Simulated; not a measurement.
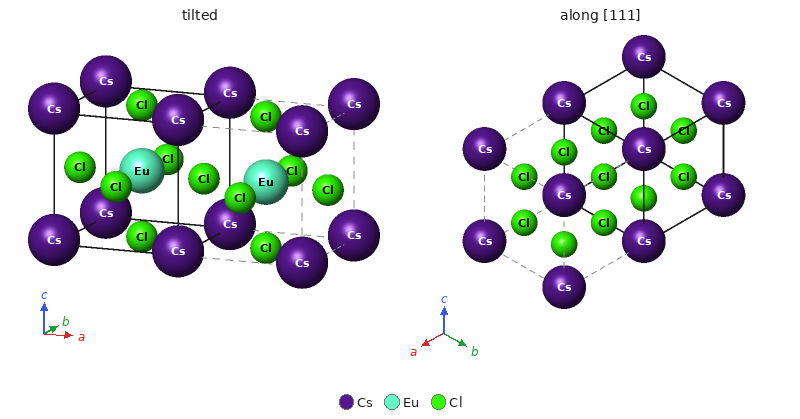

Structure drawing (spheres-only), viewed slightly off an axis and along [111]. A 2×1×1 array of cells is drawn; the conventional unit cell has the solid edges.

Summary of the structure:

- The material is CsEuCl₃.
- It is primitive tetragonal, space group P4mm (No. 99).
- It has 5 atoms to the cell (1 Cs, 1 Eu, 3 Cl).
- The Cs atoms are each bonded to twelve Cl. Each Eu has six Cl in an octahedral arrangement. Cl is coordinated by four Cs and two Eu in a distorted octahedral arrangement.

Provenance: an entry, possibly a prediction, of the Crystallography Open Database. Earlier steps of the study, as a rule a relaxation of our own, may have changed the cell and positions, so they can lie some per cent off the listed ones. It was run through an electronic-structure code as a DFT input.

The run behind this (5 atoms in its input, 2 SCF iterations) took 20 s of wall time on 8 threads of Arm Neoverse V2, with a peak memory of 1 GiB. The host was shared, and the program was a development build.
